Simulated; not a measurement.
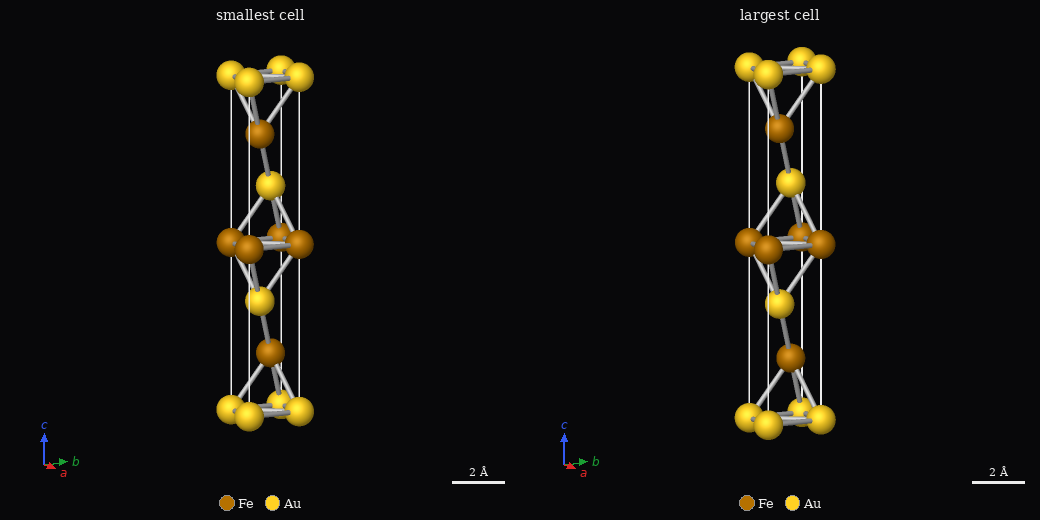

FeAu, space group R-3m (No. 166), relaxed (cell and atoms, zero pressure) with six functionals; the smallest and the largest of the relaxed conventional cells are drawn to one scale (sticks follow a distance rule). The start was a structure listed in the Materials Project. It needn't be the stable form of this composition.

Alike in all runs: unnamed code; potentials built-in PAW; cutoff 420 eV; k mesh 11 × 11 × 11 on the run's cell of 2 atoms; occupations fermi-dirac, width 0.05 eV; collinear spin, ferromagnetic start; no spin-orbit coupling. All runs are metallic.

| level | volume (Å³/atom) | a (Å) | c (Å) | moment (μB/atom) |
| --- | --- | --- | --- | --- |
| revPBE | 15.67 | 2.824 | 13.613 | 1.48 |
| BLYP | 16.30 | 2.874 | 13.668 | 1.45 |
| PBEsol | 14.56 | 2.763 | 13.212 | 1.43 |
| PBE | 15.33 | 2.807 | 13.476 | 1.46 |
| RPBE | ? | ? | ? | ? |
| LDA | 14.09 | 2.737 | 13.032 | 1.39 |

What does RPBE give?

Volume 15.81 Å³/atom; a 2.832 Å; c 13.660 Å; moment 1.48 μB/atom. That is between revPBE and BLYP in volume.

Order the levels by the relaxed volume, smallest first.

LDA (14.09 Å³/atom), PBEsol (14.56 Å³/atom), PBE (15.33 Å³/atom), revPBE (15.67 Å³/atom), RPBE (15.81 Å³/atom), BLYP (16.30 Å³/atom). Rows within a few tenths of a per cent can't be told apart.

Caveat: the plane-wave basis is chosen anew once the cell has moved, so the energies of steps on either side of that aren't comparable; spin-orbit coupling is left out, which matters for Au, if less for volumes and forces than for levels.

Wall times with 2 atoms in the input: RPBE cell relaxation, 39 s; PBE cell relaxation, 40 s; PBEsol cell relaxation, 41 s; LDA cell relaxation, 42 s; BLYP cell relaxation, 44 s; revPBE cell relaxation, 44 s. They ran on 2 threads of Arm Neoverse V2. Launch command: `dft run input.yaml --threads 2 --pin off --max-ram 5632MiB --backend cpu --events-out ev --progress --plain --runs-dir out`. Each time covers all that its run computed. The hosts were shared, and the program was a development build.
